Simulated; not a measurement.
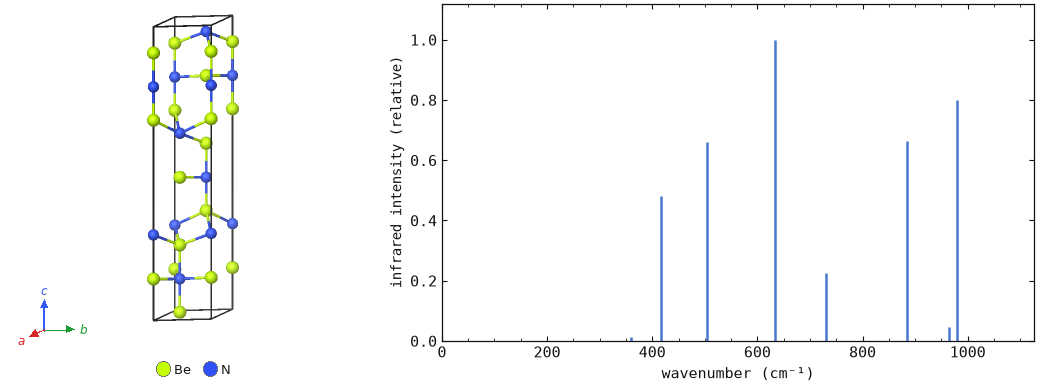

The plot gives the computed infrared spectrum of the zone-centre phonons for Be₃N₂, space group R3m (No. 160). The spectrum is scaled to its strongest line. These are zero-field (TO) frequencies; inactive modes don't show. The conventional cell is drawn beside the plot.

Structure:
```xyz
5
Lattice="1.4024 0.8097 4.7873 -1.4024 0.8097 4.7873 0.0000 -1.6194 4.7873" Properties=species:S:1:pos:R:3 pbc="T T T"
Be    0.0000    0.0000   12.3291
Be    0.0000    0.0000    4.5654
Be    0.0000    0.0000    1.2761
N     0.0000    0.0000    2.9346
N     0.0000    0.0000   10.1762
```

Calculation: infrared-active and silent optical phonons at the zone centre of an insulator with atoms at rest in the given cell, intensity summed over the level, zero macroscopic field, imaginary frequencies are negative; PAW. Level: PBEsol, no spin polarisation.

- wave cutoff: 420 eV
- k mesh: 9×9×9
- occupations: fixed
- pressure: 8 GPa

This calculation gives: strongest infrared line 634.2 cm⁻¹ and highest clear line 979.0 cm⁻¹.

Now the cell is compressed by 6.1 % in volume, to 6.13 Å³/atom, with shape and atoms relaxed (pressure 25 GPa against 8). How do these quantities change?

The strongest infrared line rises from 634.2 to 708.2 cm⁻¹ (+12 %) and the highest clear line rises from 979.0 to 1054.1 cm⁻¹ (+7.7 %). The shift of the strongest infrared line amounts to a Grüneisen parameter of 1.76.

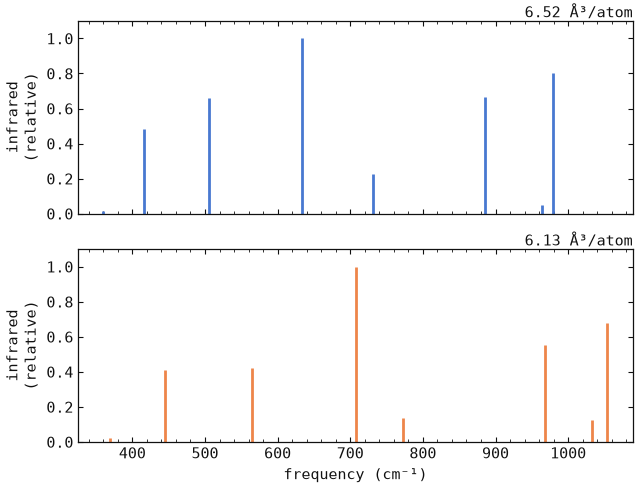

The two results together.

For both, limits of the calculation: odd k mesh can miss points on the zone edge.

Of two timed runs behind this (PBEsol phonon), the shorter took 2.5 min of wall time and the longer 2.6 min, on one thread (processor not recorded). The program was a development build.
